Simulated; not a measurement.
System: I, space group I4/mmm (No. 139), 1 atom in the cell.

Space group I4/mmm (No. 139). a = 3.228 Å, b = 3.228 Å, c = 7.841 Å, α = 90.00°, β = 90.00°, γ = 90.00°
```csv
atom,site,symmetry,x,y,z
I,2a,4/mmm,0.0000,0.0000,0.0000
```

Computed with an electronic-structure code: DFT r2SCAN, scalar-relativistic, plane waves, PAW, no spin polarisation, 18×18×18 k mesh, 500 eV cutoff, Gaussian smearing of 0.1 eV.

Predict the main features of the band structure and density of states. The path is Γ–X–P–N–Γ–M–S|S0–Γ|X–R|G–M.

A metal: 2 bands cross the Fermi level along this path. Bands cross the Fermi level on Γ–X, P–N, N–Γ, M–S, S0–Γ and G–M, and not on X–P, Γ–M and X–R. At P the nearest levels lie 0.64 eV below and 4.62 eV above the Fermi level. The density of states at the Fermi level is about 0.48 per eV and cell (mean within 0.25 eV).

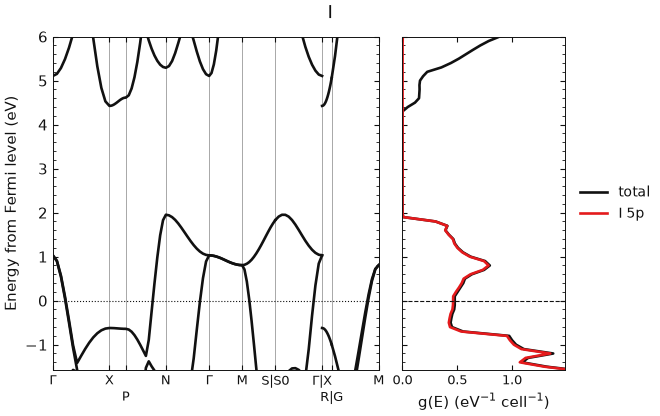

Band structure and density of states. Energies are counted from the Fermi level. The partial curves are projected on Löwdin-orthogonalised atomic shells; they sum to less than the total at higher energies, where shells without a projector contribute.

Timing: the r2SCAN single point behind this took 98 s of wall time on one thread of Arm Neoverse V2. Command: `dft run input.yaml --threads 1 --pin off --max-ram 2560MiB --backend cpu --events-out ev --progress --plain --runs-dir out`. The host was shared, so the time is rough. The program was a development build.
